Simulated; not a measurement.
Input structure:

```xyz
8
Lattice="6.8152 0.0000 0.0000 0.0000 6.8152 0.0000 0.0000 0.0000 6.8152" Properties=species:S:1:pos:R:3 pbc="T T T"
Tl    0.0000    0.0000    0.0000
Br    3.4076    0.0000    0.0000
Tl    0.0000    3.4076    3.4076
Br    3.4076    3.4076    3.4076
Tl    3.4076    0.0000    3.4076
Br    0.0000    0.0000    3.4076
Tl    3.4076    3.4076    0.0000
Br    0.0000    3.4076    0.0000
```

Question: Before looking at a picture, describe the arrangement of atoms.

Answer: The structure is one of TlBr. Its lattice is face-centred cubic, its space group Fm-3m (No. 225). It adopts the structure known as rock salt (NaCl type). The cell comprises 4 formula units: 4 Tl, 4 Br. Coordination numbers (contacts within bonding distance): Tl 6 and Br 6.

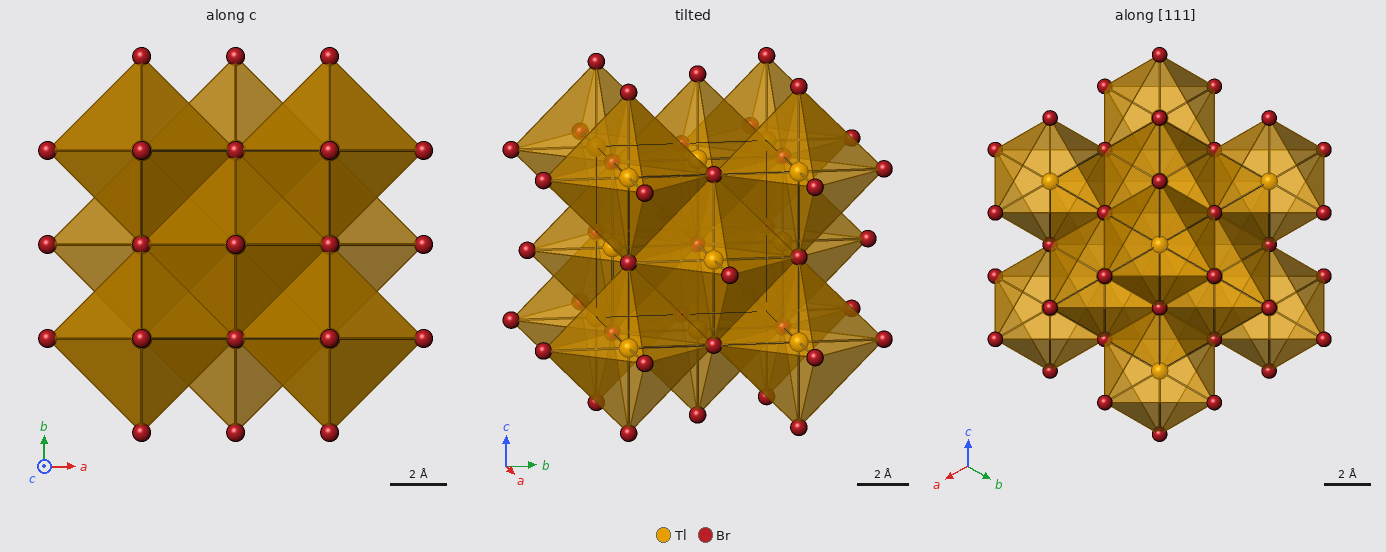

Polyhedral representation of a periodic structure, projected along the c axis, slightly off an axis and along [111]. The box is the conventional unit cell; atoms on or close to its faces, edges and corners are drawn wherever they repeat. Some neighbours outside the box are added. Colours: thallium orange, bromine red.

Starting structure: a structure listed in the Materials Project. The cell was then strained or its atoms displaced on purpose. The program was used for an electronic-structure calculation on it.

Time and hardware: the run behind this (2 atoms in its input) took 7.4 s on one thread (processor not recorded). The program was a development build.
